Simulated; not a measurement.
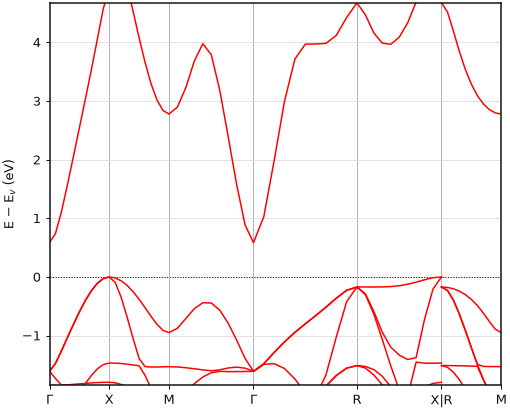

Band structure. Energies are counted from the top of the valence band.

Q: Which system does the plot belong to?
A. ZnSnO$_{3}$, space group R3c, 10 atoms in the primitive cell (a = 5.351 Å, c = 14.224 Å (hexagonal axes)); PBEsol
B. CsCl-type AgCl, space group Pm-3m (No. 221), 2 atoms in the cell, relaxed with r2SCAN (cubic a = 3.396 Å); PBE
C. GaF$_{3}$, space group R-3c, 8 atoms in the primitive cell, relaxed with r2SCAN (a = 4.936 Å, c = 13.102 Å (hexagonal axes)); PBE

A: B. The bands leave a gap. The gap along this path is 0.58 eV and indirect, from the valence-band top at X to the conduction-band bottom at Γ; the smallest direct gap is 2.20 eV, at Γ. Two bands meet at the valence-band top at X: it is doubly degenerate (spin aside). The direct gaps are 2.20 eV at Γ and 3.73 eV at M. A simple cubic lattice: the path Γ–X–M–Γ–R–X|R–M runs through the special points of its Brillouin zone.

Level of theory: PBE, built-in PAW set, no spin polarisation, no spin-orbit coupling, 8×8×8 k mesh, 420 eV cutoff.

LDA, GGA and most meta-GGA functionals understate gaps. The usual form of AgCl is rocksalt.

Wall times: PBE band structure (2 runs, 2 to 8 atoms), 4.7 to 5.4 s each on 2 threads (processor not recorded); PBEsol band structure (10 atoms), 42 s on 4 threads of Intel Xeon at 2.5 GHz (Skylake/Cascade Lake). Each time covers all that its run computed. Some hosts were shared, and the program was a development build.
